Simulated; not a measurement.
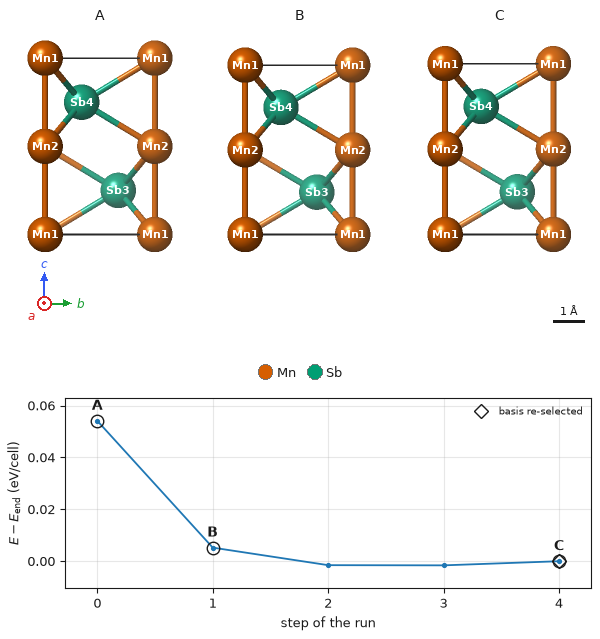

Frames of a relaxation of crystalline MnSb (set up in P6_3/mmc), marked on the history of the run. A ball-and-stick model of the cell of the calculation, seen along the a axis.

Method: DFT PBE, scalar-relativistic, plane waves, PAW. (plane-wave cutoff 420 eV; k-point mesh 12 × 12 × 8; occupations gaussian; smearing width 0.1 eV; collinear spin; cell and atoms relaxed; force threshold 0.005 eV/Å; at most 80 steps)

### Describe the path.

After 3 accepted moves (4 points after the start) the energy has fallen by 54.1 meV per cell of the calculation. All forces vanish by symmetry, so only the cell relaxes. The pressure goes from −3.15 to 0.00 GPa. At 1 point the geometry stayed and the basis and grid were re-selected for the new cell (energy shift of 1.6 meV per cell of the calculation at most each time). No atom moves by more than 0.005 Å relative to the cell. The volume changes by −5.6 %, with a = b 4.150 → 4.097 Å (−1.3 %), c 5.780 → 5.597 Å (−3.2 %). Among the contacts that change: Mn1–Mn2 2.890 → 2.798 Å, Mn1–Sb3 2.798 → 2.748 Å. The space group stays P6_3/mmc (No. 194). Energy changes below include the shifts from bases selected anew. From step 0 to 1: volume −7.7 %, energy −48.9 meV per cell of the calculation. From step 1 to 4: volume +2.3 %, energy −5.2 meV per cell of the calculation.

Cost: a run of the PBE cell relaxation behind this (4 atoms in its input) took 54 s (wall time) on one thread of AMD EPYC 9R05 (Zen 5), with a peak memory of 0.75 GiB. Launch command: `dft run input.yaml --threads 1 --pin off --max-ram 2560MiB --backend cpu --events-out ev --progress --plain --runs-dir out`. The host was shared with other jobs. The program was a development build.
